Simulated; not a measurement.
# Ga3H2N3O: single-point calculation (part 1 of 3)

Ga3H2N3O (slab, 36 atoms in the cell), computed with DFT PBE+D3(BJ), scalar-relativistic, plane waves, PAW, spin-polarised.

The structure derives from an entry of the Crystallography Open Database. It belongs to a series of runs on one base structure; here: the whole at its places in the relaxed adsorbed structure.

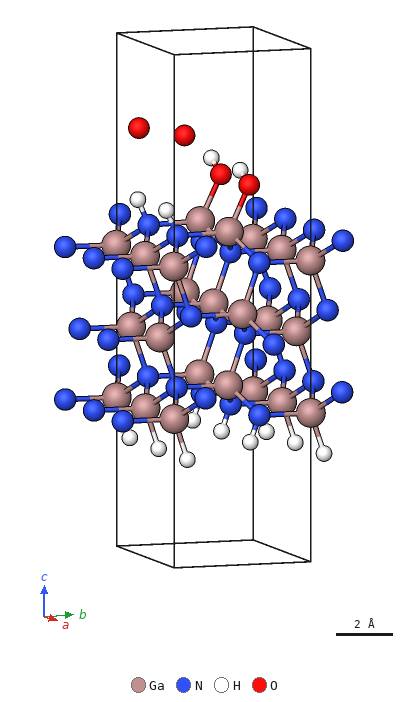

*The structure as given in the input (ball-and-stick view of the cell of the calculation, with the vacuum cut short, seen slightly off an axis; bonded neighbours outside the cell are drawn too).*

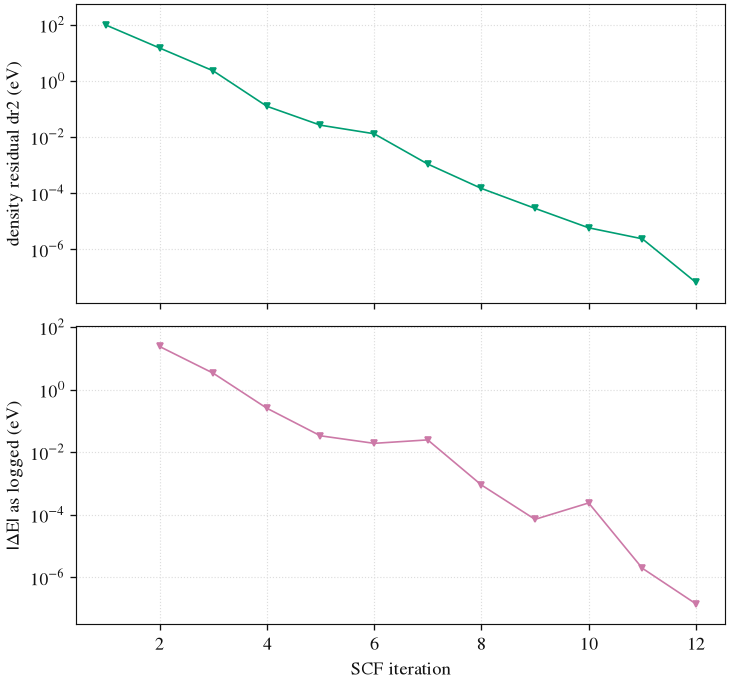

*Convergence of the self-consistent field: density residual dr2 and size of the energy change against the SCF iteration.*

The residual falls at every step.

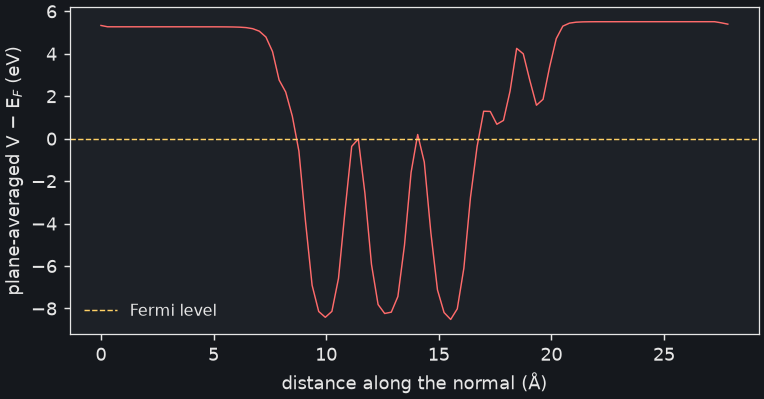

*Plane average of the electrostatic potential energy of an electron across the cell, from the Fermi level.*

The vacuum level lies 5.51 eV above the Fermi level on the upper side and 5.27 eV on the lower.

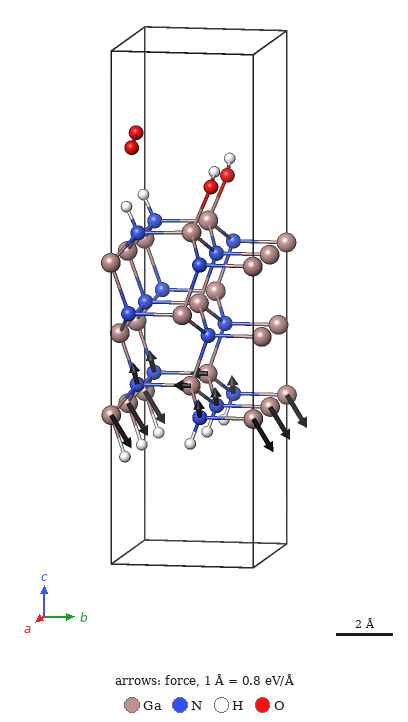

*Forces on the atoms as black arrows (ball-and-stick view of the cell of the calculation, with the vacuum cut short, seen slightly off an axis); the smallest are left out.*

The largest act on Ga1, Ga2 (1.12 eV/Å); N7, N8 (0.65 eV/Å); N3, N4 (0.54 eV/Å); Ga5, Ga6 (0.52 eV/Å). Atoms are counted from 1 in the order of the input and aren't labelled in the picture. The geometry is not a stationary point of this energy.

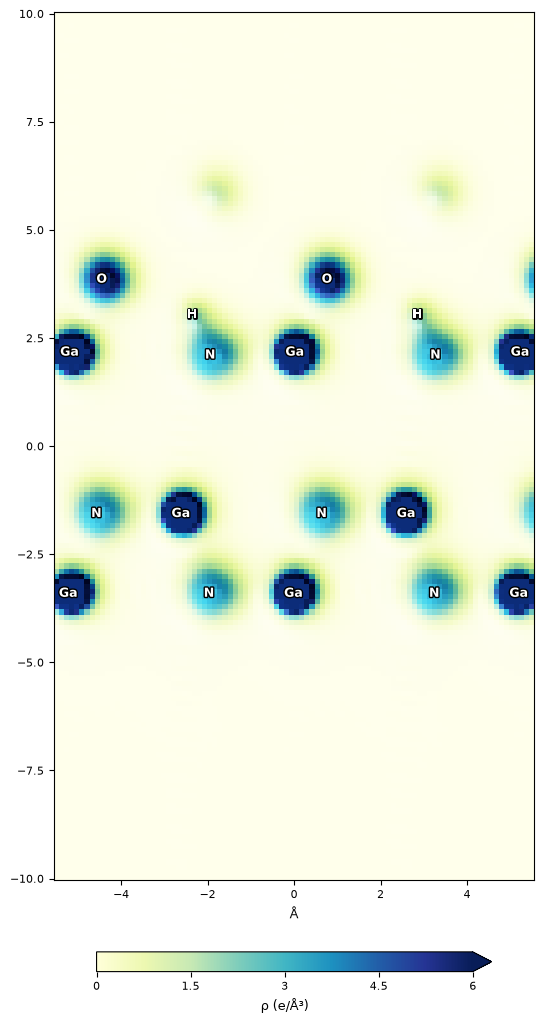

*Valence electron density on the (100) plane of the calculation cell, a cut from vacuum to vacuum.*

N–H (1.03 Å): the density is about 2.8 e/Å³ at the midpoint. Ga–O (1.84 Å): the density is about 0.85 e/Å³ at the midpoint. Ga–N (1.95 Å): ρ at the midpoint is about 0.74 e/Å³. The density dies away to nearly zero in the vacuum. In a PAW calculation such maps are meaningful between the atoms, not at the nuclei.

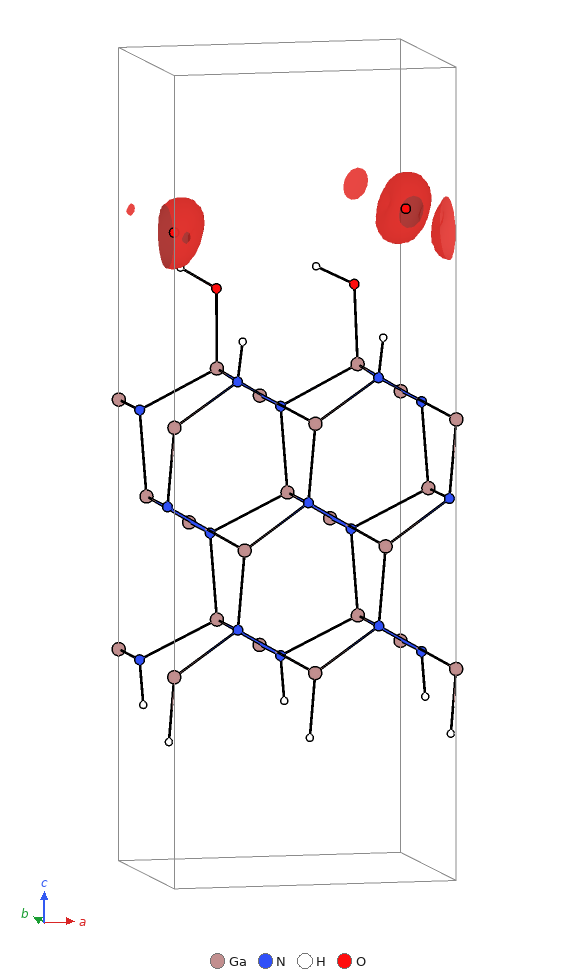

*Isosurface of the magnetisation density (up minus down) at +0.15 e/Å³ (red), seen slightly off an axis. Sticks mark near contacts.*

The cell of the calculation (36 atoms) carries 2.0 μB net.

The input that produced these results follows, with the program's output.

Input
```yaml
crystal:
  lattice:
    - [6.3931260422, 0.0, 0.0]
    - [0.0, 5.2085710337, 0.0]
    - [0.0, 0.0, 28.1261521937]
  atoms:
    - { symbol: Ga, position: [0.5, 0.0008110331, 0.336476826] }
    - { symbol: Ga, position: [0.0, 0.0008110331, 0.336476826] }
    - { symbol: "N", position: [0.5, 0.6241889669, 0.336476826] }
    - { symbol: "N", position: [0.0, 0.6241889669, 0.336476826] }
    - { symbol: Ga, position: [0.75, 0.5008110331, 0.3692850202] }
    - { symbol: Ga, position: [0.25, 0.5008110331, 0.3692850202] }
    - { symbol: "N", position: [0.75, 0.1241889669, 0.3692850202] }
    - { symbol: "N", position: [0.25, 0.1241889669, 0.3692850202] }
    - { symbol: Ga, position: [0.75, 0.0008110331, 0.4349014084] }
    - { symbol: Ga, position: [0.25, 0.0008110331, 0.4349014084] }
    - { symbol: "N", position: [0.75, 0.6241889669, 0.4349014084] }
    - { symbol: "N", position: [0.25, 0.6241889669, 0.4349014084] }
    - { symbol: Ga, position: [1.4988e-05, 0.499643426, 0.4681711878] }
    - { symbol: Ga, position: [0.5000425378, 0.499531553, 0.4680406441] }
    - { symbol: "N", position: [4.43321e-05, 0.1232032337, 0.4683345477] }
    - { symbol: "N", position: [0.5000233567, 0.1232663525, 0.4682469994] }
    - { symbol: Ga, position: [5.07722e-05, -0.0025850697, 0.5335818252] }
    - { symbol: Ga, position: [0.5001664171, -0.0026901686, 0.5334522439] }
    - { symbol: "N", position: [0.0001619713, 0.6231871987, 0.5337051703] }
    - { symbol: "N", position: [0.5001484237, 0.6232652628, 0.5333647576] }
    - { symbol: Ga, position: [0.2510807591, 0.5062024709, 0.5674223614] }
    - { symbol: Ga, position: [0.7501302204, 0.5065408601, 0.5675853166] }
    - { symbol: "N", position: [0.2501122083, 0.1294286653, 0.5651900299] }
    - { symbol: "N", position: [0.7498928205, 0.1294713805, 0.5651824297] }
    - { symbol: H, position: [0.500008441, 0.096893926, 0.2832071162] }
    - { symbol: H, position: [-5.9221e-06, 0.0968668059, 0.2832044079] }
    - { symbol: H, position: [0.5000016824, 0.5571812764, 0.3022442674] }
    - { symbol: H, position: [-6.5931e-06, 0.5572302092, 0.3022408844] }
    - { symbol: O, position: [0.2769757467, 0.6469447339, 0.6273573203] }
    - { symbol: O, position: [0.7662612574, 0.6474629449, 0.6275452743] }
    - { symbol: H, position: [0.1465004648, 0.6320944018, 0.6450247126] }
    - { symbol: H, position: [0.6290134059, 0.6389401339, 0.6427138237] }
    - { symbol: H, position: [0.2523128971, 0.0496354994, 0.5987713719] }
    - { symbol: H, position: [0.7509363342, 0.048780639, 0.5987004996] }
    - { symbol: O, position: [1.0291910065, 0.1510851631, 0.6841560315], spin: 0.6 }
    - { symbol: O, position: [0.8487097911, 0.1392276632, 0.6978139804], spin: 0.62 }
basis:
  ecutwfc: 420
kpoints:
  mp_grid: { grid: [3, 3, 1] }
hamiltonian:
  xc: pbe
  dispersion: d3bj
scf:
  occupations: { method: gaussian, width: 0.05 }
output:
  forces: true
  eigenvalues: true
  populations: true
  write_density: true
  volumetric_format: npy
magnetization:
  spin_polarized: true
efield:
  axis: 3
  dipole_correction: true
  ramp_width: 0.04
```

Launch command:
```bash
dft run input.yaml --threads 8 --pin off --max-ram 20480MiB --backend cpu --events-out ev --progress --plain --runs-dir out
```

The program's output
```
Engine: dft, aarch64-unknown-linux-gnu
Pseudopotentials: kind: paw
Pseudopotential: Ga, paw, valence charge 13, recommended cutoff 420 eV (normal), Ga.paw
Pseudopotential: N, paw, valence charge 5, recommended cutoff 420 eV (normal), N.paw
Pseudopotential: H, paw, valence charge 1, recommended cutoff 420 eV (normal), H.paw
Pseudopotential: O, paw, valence charge 6, recommended cutoff 420 eV (normal), O.paw
Functional definition: PBE
  parameter kappa = 0.804
  parameter beta = 0.06672455060314922
  exchange = pbe_x(kappa = kappa, mu = beta*pi^2/3)
  correlation = pbe_c(beta = beta)
Crystal: 36 atoms, lattice volume = 936.574 Å³
Basis set: ecut = 420 eV, 18341 PW (Γ), exchange–correlation on 90×72×384 points (8 copies of the dense FFT grid, shifted against one another)
Bands: 161, of which v1, the nominal top of the filled ones, is band 124 counted from 1 (123 counted from 0)
Symmetry: 1 space group operations
k-points: 5 of 9 (time reversal used)
Non-local potential: Ga, projectors of the file, l = 0: 2, l = 1: 2, l = 2: 3, l = 3: 1
Non-local potential: N, projectors of the file, l = 0: 2, l = 1: 2, l = 2: 1
Non-local potential: H, projectors of the file, l = 0: 2, l = 1: 1
Non-local potential: O, projectors of the file, l = 0: 2, l = 1: 2, l = 2: 1
PAW form: soft (Blöchl's): semilocal exchange-correlation on the pseudo side does not see the compensation charge
PAW one-centre angular grid: Ga, 590 points (default); XC on 64 Gauss nodes
PAW one-centre angular grid: N, 110 points (default); XC on 64 Gauss nodes
PAW one-centre angular grid: H, 110 points (default); XC on 64 Gauss nodes
PAW one-centre angular grid: O, 110 points (default); XC on 64 Gauss nodes
Starting moments: Σ|m| = 1.22 μB on 2 of 36 sites
Initial wavefunctions: pseudopotential atomic-orbital guess
Functional: x = pbe(κ = 0.804, μ = 0.2195149727645171), c = pbe(β = 0.06672455060314922)
```

Timing: the PBE+D3(BJ) single point behind this (36 atoms in its input) needed 39 s (wall time) on 8 threads of Arm Neoverse V2, with a peak memory of 5.4 GiB. The host was shared with other jobs. The program was a development build.
